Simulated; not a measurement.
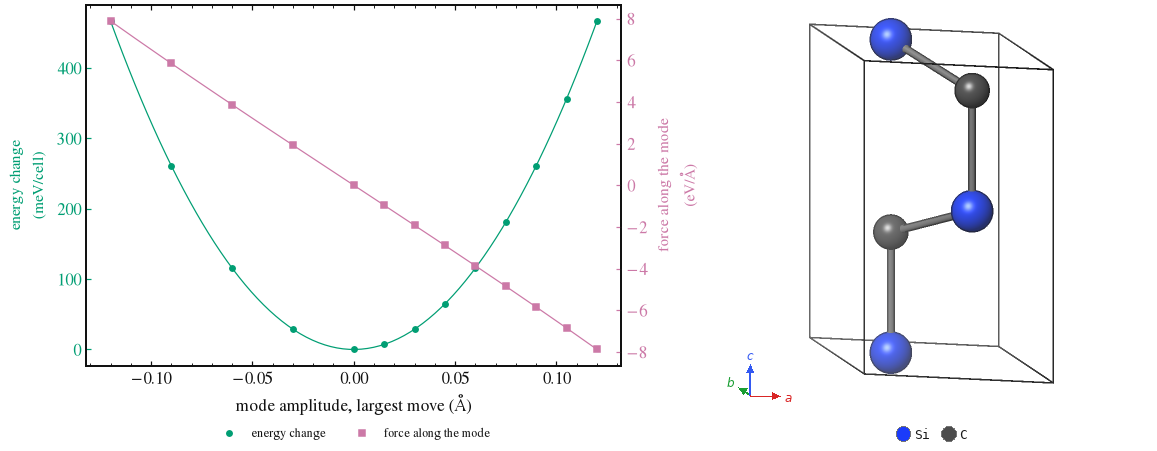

How it was computed, with an electronic-structure code: a normal mode of the cell frozen into a crystal at growing amplitude, by plane-wave density functional theory with PAW datasets, free energies less that of the undisturbed cell; scalar-relativistic. Level: LDA, no spin polarisation.

| setting | value |
| --- | --- |
| wave cutoff | 420 eV |
| k mesh | 12×12×6 |
| occupations | Gaussian |
| smearing width | 0.05 eV |
| k shift | (0, 0, 0) (mesh steps) |
| start | as given |

The given structure:
```xyz
4
Lattice="3.0760 0.0000 0.0000 -1.5380 2.6639 0.0000 0.0000 0.0000 5.0480" Properties=species:S:1:pos:R:3 pbc="T T T"
Si    0.0000    1.7759    0.0000
Si    1.5380    0.8880    2.5240
C     0.0000    1.7759    1.9435
C     1.5380    0.8880    4.4675
```

Displacement pattern for amplitude 1 (x, y, z for each atom, in the order of the cell):
```tsv
atom	x	y	z
Si1	0.00	0.00	1.00
Si2	0.00	0.00	-1.00
C3	0.00	0.00	-0.23
C4	0.00	0.00	0.23
```

**Figure.** Energy change and force along the mode against mode amplitude for SiC, space group P6_3mc (No. 186). The cell is drawn beside the plot.

The points at mode amplitude −0.09, −0.03, 0.06 and 0.12 follow from computed ones by symmetry.

The energy rises on both sides of the starting structure, which is therefore the lowest of these points. The energy change is 466.8 meV/cell at mode amplitude −0.120 Å and 466.8 meV/cell at 0.120 Å; the lowest computed point is at mode amplitude 0.000 Å (0.0 meV/cell), in a single well. The force along the mode falls from 7.9 eV/Å at mode amplitude −0.120 Å to −7.9 eV/Å at 0.120 Å, and changes sign near 0.000 Å. The harmonic force constant k (E = k x²/2 near the start) is 64 eV/Å². The phonon wavenumber is 551 cm⁻¹.

Keep in mind: reference crystal is not relaxed.

Cost: 9 of the runs behind this (LDA single point; inputs of 4 atoms) needed 2.9 to 5.1 s of wall time each (median 3.8 s), on 2 threads of Intel Xeon Platinum 8259CL (Skylake/Cascade Lake). Launch command: `dft run input.yaml --threads 2 --pin off --max-ram 5120MiB --backend cpu --events-out ev --progress --plain --runs-dir out`. The hosts were shared, and the program was a development build.
